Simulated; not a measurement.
**LaMg: densities and their changes**

Space group Pm-3m.

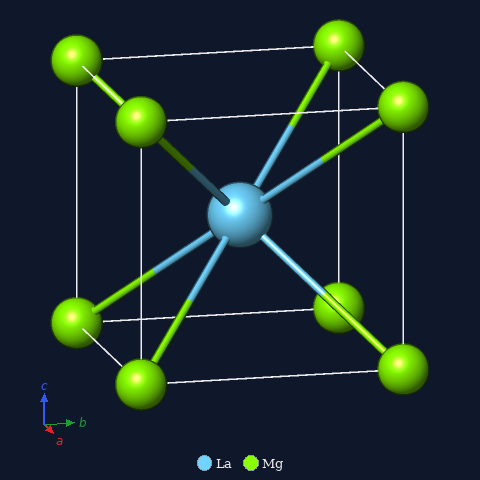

The conventional cell.

Input file:

```
crystal:
  lattice:
    - [3.965, 0.0, 0.0]
    - [0.0, 3.965, 0.0]
    - [0.0, 0.0, 3.965]
  atoms:
    - { symbol: La, position: [0.5, 0.5, 0.5] }
    - { symbol: Mg, position: [0.0, 0.0, 0.0] }
basis:
  ecutwfc: 500
  fft_grid_basis: typed
kpoints:
  mp_grid: { grid: [8, 8, 8] }
hamiltonian:
  xc: pbe
  pseudopotentials: { kind: paw }
scf:
  occupations: { method: gaussian, width: 0.05 }
output:
  forces: true
  stress: true
  eigenvalues: true
  bader: true
  write_density: true
  volumetric_format: npy
  elf: true
```

Run with:

```sh
dft run input.yaml --threads 1 --pin off --max-ram 2560MiB --backend cpu --events-out ev --progress --plain --runs-dir out
```

The picture shows the conventional cell (a = 3.96 Å, b = 3.96 Å, c = 3.96 Å, α = 90.00°, β = 90.00°, γ = 90.00°).

The calculation used DFT PBE, scalar-relativistic, plane waves, PAW.

Core electrons are frozen (PAW), so the maps are meaningful between the atoms, not at the nuclei.

### 1. Bonding charge

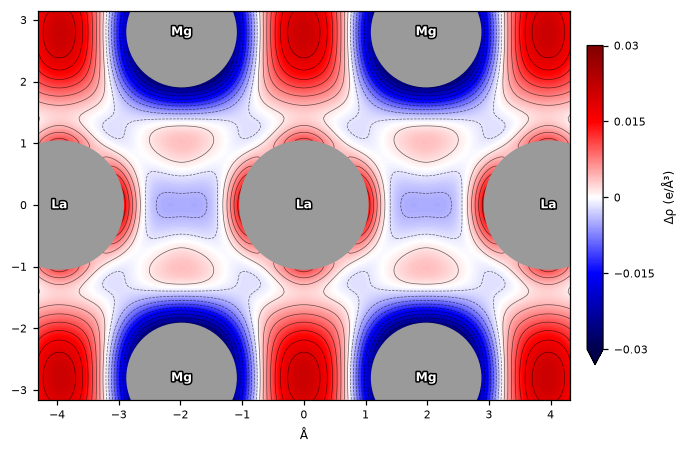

*Bonding charge density, ρ(crystal) − Σ ρ(neutral atoms): a map on the (011̄) plane of the conventional cell, with grey discs over the atomic cores. Cores are masked to 1.0 Å (La) and 0.9 Å (Mg).*

**Describe the bonding charge.**

La–Mg (3.43 Å): Δρ is about zero at the midpoint. Over the whole cell, outside the masked cores, the largest gain, 0.02 e/Å³, lies 2.0 Å from a magnesium nucleus, and the largest loss lies at the edge of the masked core of Mg. In all about 0.12 e an atom is rearranged against the free atoms.

### 2. States by energy

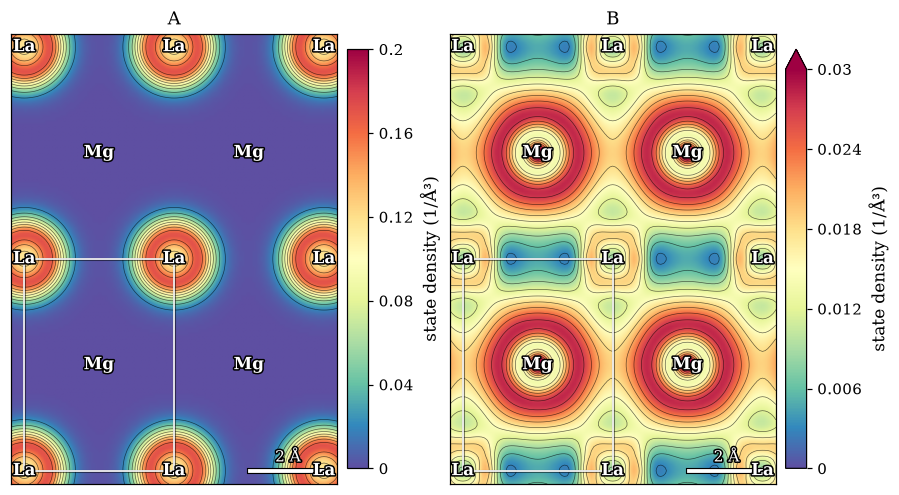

LaMg: densities of the states in two energy windows, on the (011̄) plane of the conventional cell.

**Match the panels to the energy ranges (zero at the Fermi level): −16.9 to −16.3 eV and −3.2 to −1.6 eV.**

Panel A: −16.9 to −16.3 eV, a separate group of bands (semicore or deep states), mainly La 5p (over 95 %).
Panel B: −3.2 to −1.6 eV, the middle third of the occupied valence band, mainly La 5d (40 %), Mg 3s (40 %) and La 6s (15 %).
The characters are Löwdin shares on a minimal set of atomic orbitals.

### 3. Another level of theory

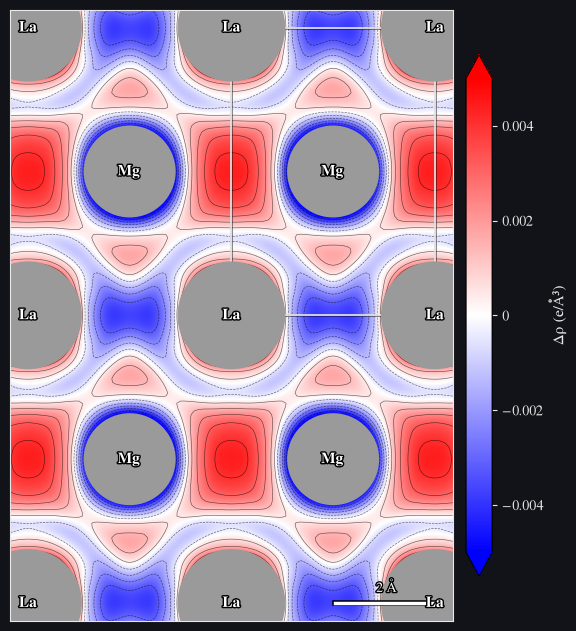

LaMg: difference of two self-consistent densities at the same geometry, ρ(r2SCAN) − ρ(PBE), on the (11̄0) plane of the conventional cell. Grey discs cover the cores, where the PAW densities can't be compared. Cores are masked to 1.0 Å (La) and 0.9 Å (Mg).

Both runs: unnamed code, scalar-relativistic, plane waves and PAW, same cutoff, k-points and PAW files (made with PBE).

**What differs between the two levels of theory?**

Against PBE, and outside the masked cores, the largest gain, 0.004 e/Å³, lies 2.0 Å from a magnesium nucleus, and the largest loss lies at the edge of the masked core of Mg.
Bader charges are La +0.45 and Mg −0.45 e with PBE and La +0.62 and Mg −0.62 e with r2SCAN. Among metals such charges hang on how the charge between the atoms is shared out.
At this volume the pressure is 0 GPa with PBE and 0 GPa with r2SCAN.

### 4. Moving an atom

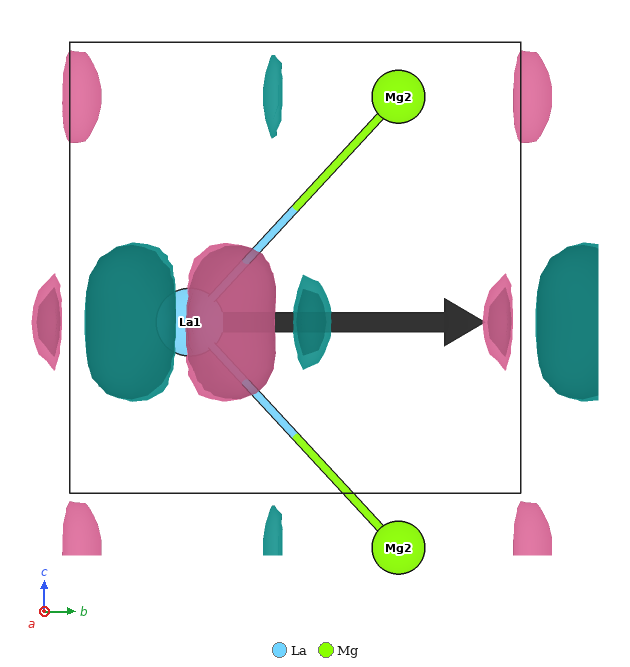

La1 was moved by 0.15 Å along [0 1 0] in the axes of the cell drawn (arrow, not to scale). Change of the density less the rigid motion of the neutral atom's own density: teal surfaces at +0.005 and pink ones at −0.005 e/Å³, in the cell of the calculation (origin moved) seen along the a axis.

**How do the electrons respond beyond following the atom?**

About 0.06 e is rearranged in the cell. Outside the cores the largest gain lies at the edge of the masked core of La, and the largest loss, 0.007 e/Å³, lies 1.2 Å from a lanthanum nucleus.

**How much does the computed force on the atom change?**

The force on it changes by 0.43 eV/Å along the move, against it: a stiffness of about 2.8 eV/Å² for this sublattice shift.

### 5. Taking out a sublattice

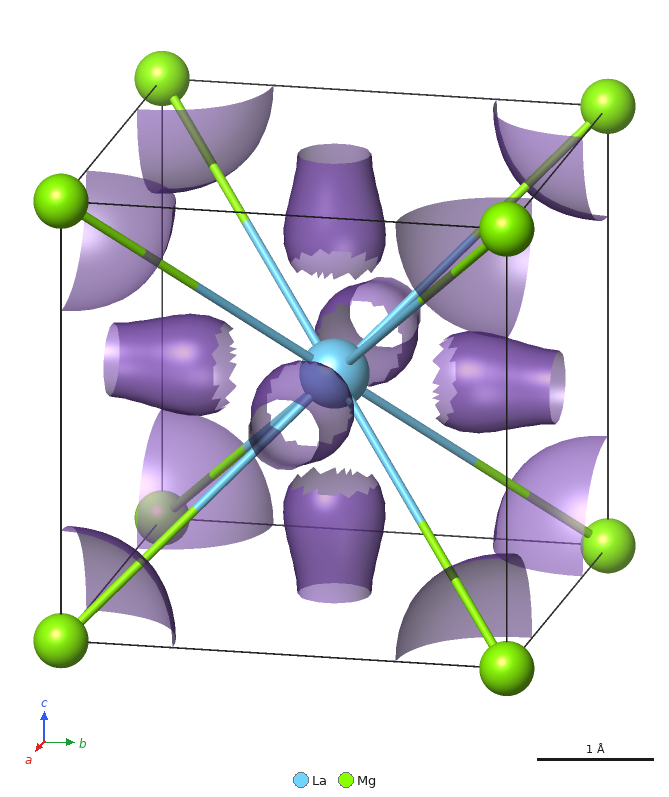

Density of the crystal less the densities of its Mg sublattice and of the rest (La), each computed alone with the atoms in place (the rest without spin, the Mg sublattice without): purple surfaces at −0.01, none at +0.01 e/Å³, in the conventional cell seen slightly off an axis (the regions close to the nuclei are left out). Cores are masked to 1.0 Å (La) and 0.9 Å (Mg).

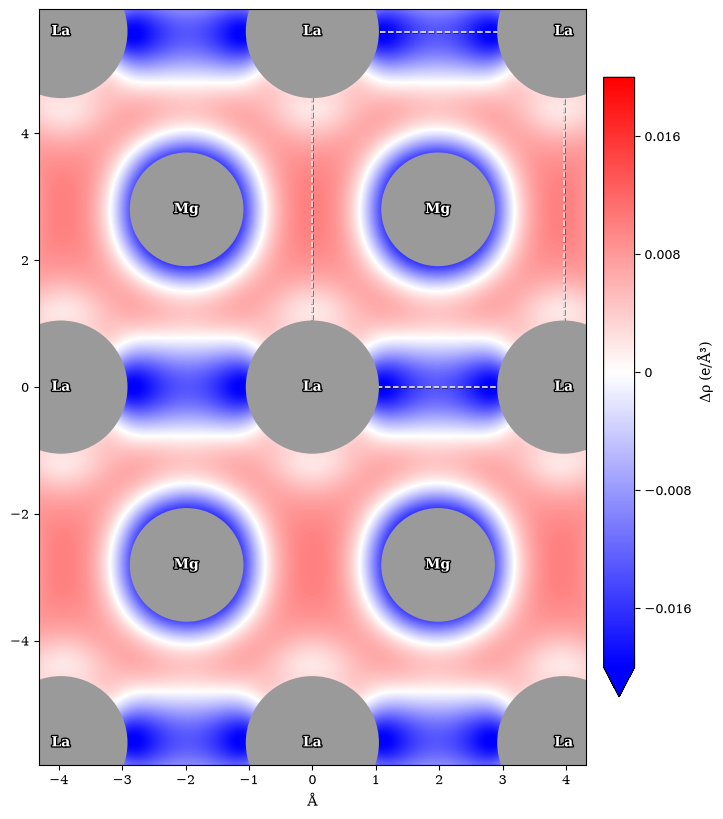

Also shown: a map on the (101) plane of the conventional cell, with grey discs over the atomic cores.

**Which way does charge flow, and where does it go?**

Over the whole cell, outside the masked cores, the largest gain, 0.010 e/Å³, lies 2.0 Å from a magnesium nucleus, and the largest loss lies at the edge of the masked core of La.
About 0.2 e is rearranged for each Mg atom.
By Bader's partition Mg carries −0.45 e, so it takes electrons from the rest. Among metals such charges hang on how the charge between the atoms is shared out.

**How much energy binds the Mg sublattice to the rest, with both frozen?**

E(crystal) − E(Mg sublattice) − E(rest) is −2.4 eV for each Mg atom (negative: bound). The references are the frozen sublattices, not the elements, so this isn't a formation energy. A moment in a sublattice run without spin would make it less negative.

Run times: 15 s (base cell), 4.8 s (state densities), 19 s (r2SCAN), 24 s (moved atom), 6.3 s (the rest) and 5 s (sublattice Mg), on 1 thread of Arm Neoverse N1, on a shared host.
